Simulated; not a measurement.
**CaTiO3: candidate structures**

Aim: relax 2 candidate structures of CaTiO3 by the same steps and rank them by energy.

Computed with an electronic-structure code (DFT PBEsol, scalar-relativistic, plane waves, PAW, unless a step's input says otherwise).

### 1 The structure to begin with

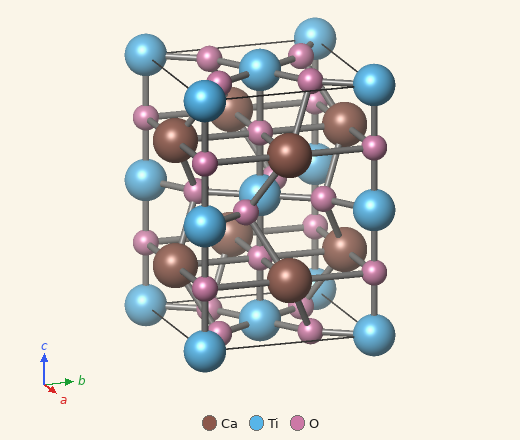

The starting structure, seen slightly off an axis (calcium brown, titanium blue, oxygen pink). Atoms on the faces are drawn again on the opposite ones. The cell drawn here is the conventional one.

As a file:

```cif
data_structure
_symmetry_space_group_name_H-M 'I4/mcm'
_symmetry_Int_Tables_number 140
_cell_length_a 5.3715
_cell_length_b 5.3715
_cell_length_c 7.7922
_cell_angle_alpha 90.000
_cell_angle_beta 90.000
_cell_angle_gamma 90.000
_cell_volume 224.83
loop_
_atom_site_label
_atom_site_type_symbol
_atom_site_symmetry_multiplicity
_atom_site_Wyckoff_symbol
_atom_site_fract_x
_atom_site_fract_y
_atom_site_fract_z
_atom_site_occupancy
Ca1 Ca 4 b 0.50000 0.00000 0.25000 1
Ti1 Ti 4 c 0.50000 0.50000 0.00000 1
O1 O 8 h 0.30870 0.80870 0.00000 1
O2 O 4 a 0.50000 0.50000 0.25000 1
```

This is candidate A: structure listed in a database for this formula (I4/mcm, No. 140).

### 2 Probe: one point at the start (candidate A)

input.yaml reads:

```yaml
crystal:
  lattice:
    - [-2.68573015, 2.68573015, 3.89611961]
    - [2.68573015, -2.68573015, 3.89611961]
    - [2.68573015, 2.68573015, -3.89611961]
  atoms:
    - { symbol: Ca, position: [0.25, 0.75, 0.5] }
    - { symbol: Ca, position: [0.75, 0.25, 0.5] }
    - { symbol: Ti, position: [0.5, 0.5, 0.0], spin: 1.0 }
    - { symbol: Ti, position: [0.0, 0.0, 0.0], spin: 1.0 }
    - { symbol: O, position: [0.80869676, 0.30869676, 0.11739352] }
    - { symbol: O, position: [0.30869676, 0.19130324, 0.5] }
    - { symbol: O, position: [0.69130324, 0.80869676, 0.5] }
    - { symbol: O, position: [0.19130324, 0.69130324, 0.88260648] }
    - { symbol: O, position: [0.75, 0.75, 0.0] }
    - { symbol: O, position: [0.25, 0.25, 0.0] }
basis:
  ecutwfc: 420
kpoints:
  mp_grid: { grid: [6, 6, 6] }
hamiltonian:
  xc: pbesol
scf:
  occupations: { method: gaussian, width: 0.1 }
  lower_state_search: "off"
output:
  forces: true
  stress: true
  eigenvalues: true
  populations: true
magnetization:
  spin_polarized: true
```

On the command line:

```
$ dft run input.yaml --threads 1 --pin off --max-ram 2560MiB --backend cpu --events-out ev --progress --plain --runs-dir out
```

Standard output, cut to the lines that bear on the results:

```text
[...]
SCF converged after 15 iterations
Magnetization: 0.0000 μB (40.0000 up, 40.0000 down)
Absolute magnetization: 0.0000 μB (∫|ρ↑−ρ↓|, with the PAW one-centre terms)
Spin contamination: 0.0000 ħ² per cell (⟨S²⟩ above its minimum at these occupations)
[...]
Free energy (F): -11917.292840 eV
[...]
E sigma→0 (E₀):  -11917.292840 eV
Fermi energy:    10.227711 eV
[...]
--- Forces (eV/Å), atoms counted from 1 ---
  atom   1  Ca     0.00000000     0.00000000     0.00000000
  atom   2  Ca     0.00000000    -0.00000000     0.00000000
  atom   3  Ti     0.00000000    -0.00000000     0.00000000
  atom   4  Ti     0.00000000     0.00000000     0.00000000
[...]
  atom   8  O     -0.01779457    -0.01779457     0.00000000
[...]
--- Stress (GPa, compression-positive) ---
       -2.771818       0.000000       0.000000
        0.000000      -2.771818      -0.000000
        0.000000      -0.000000      -3.267593
  P = ⅓ Tr σ = -2.9371 GPa (-29.371 kbar)
--- Band table (eV; the first three rows and the last of 60) ---
[...]
--- Löwdin populations: 10 sites ---
  site symbol       q [e]    m [muB]
     0     Ca      8.2958    -0.0000
     1     Ca      8.2958    -0.0000
     2     Ti     10.8078    -0.0000
     3     Ti     10.8078    -0.0000
     4      O      6.8501     0.0000
     5      O      6.8501     0.0000
     6      O      6.8501     0.0000
     7      O      6.8501     0.0000
     8      O      6.8500     0.0000
     9      O      6.8500     0.0000
  spilling = 0.008655 (of n_electrons = 80.000000)
```

Wall time 32 s (1 thread of Arm Neoverse V2, shared host); peak memory 0.55 GiB.

By site:

| atom | Löwdin electrons |
| --- | --- |
| Ca1 | 8.30 |
| Ca2 | 8.30 |
| Ti3 | 10.81 |
| Ti4 | 10.81 |
| O5 | 6.85 |
| O6 | 6.85 |
| O7 | 6.85 |
| O8 | 6.85 |
| O9 | 6.85 |
| O10 | 6.85 |

The Löwdin counts miss 0.69 of the 80 electrons, which the atomic orbitals do not span, so they are no charges.

The probe gives pressure -2.9 GPa, largest force 0.03 eV/Å, gap on this mesh 2.32 eV. By this gap the next run takes a mesh of 8×8×8 and a smearing of 0.02 eV.

[end of part 1 of 4]
